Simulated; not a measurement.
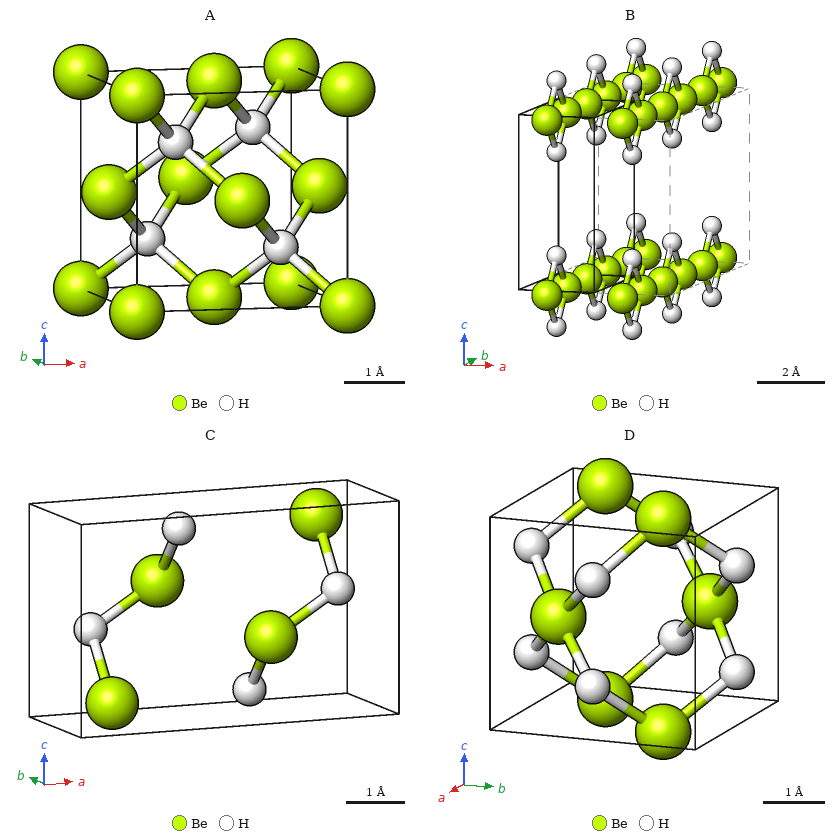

Four structures of BeH, each relaxed to rest (conventional cells in solid outline, small ones repeated, each panel with its own scale). Method: DFT PBE, scalar-relativistic, plane waves, PAW, without spin polarisation.

Question: Name the structure in each panel.

Answer: A: zinc blende (sphalerite type), F-43m; B: 4 atoms a cell on a primitive orthorhombic lattice, Pmmm; C: 8 atoms a cell on a primitive orthorhombic lattice, Pnma; D: 8 atoms a cell on a primitive tetragonal lattice, P4_2/mnm.

Question: Rank them by energy, lowest first.

Answer: C, then B (+92 meV/atom), D (+128 meV/atom) and A (+219 meV/atom), energies at zero smearing.

Question: Collect the results in a table.

Answer:
| panel | structure | E − E(lowest) (meV/atom) | volume (Å³/atom) | gap (eV) |
| --- | --- | --- | --- | --- |
| C | Pnma | 0 | 6.5 | metal |
| B | Pmmm | 92 | 12.6 | 0.71 |
| D | P4_2/mnm | 128 | 6.2 | metal |
| A | F-43m | 219 | 6.1 | metal |

Some of these may be structure types tried for this composition rather than known phases, and the most stable form need not be among them. Gaps are taken on the k-mesh, the band path or extra points of each run.

Run times: 4 timed runs behind this (PBE cell relaxation; inputs of 2 to 8 atoms) needed 3.6 to 28 s of wall time each, on 1 to 2 threads of Arm Neoverse V2 or Intel Xeon 6975P-C (Granite Rapids). The hosts were shared, and the program was a development build.
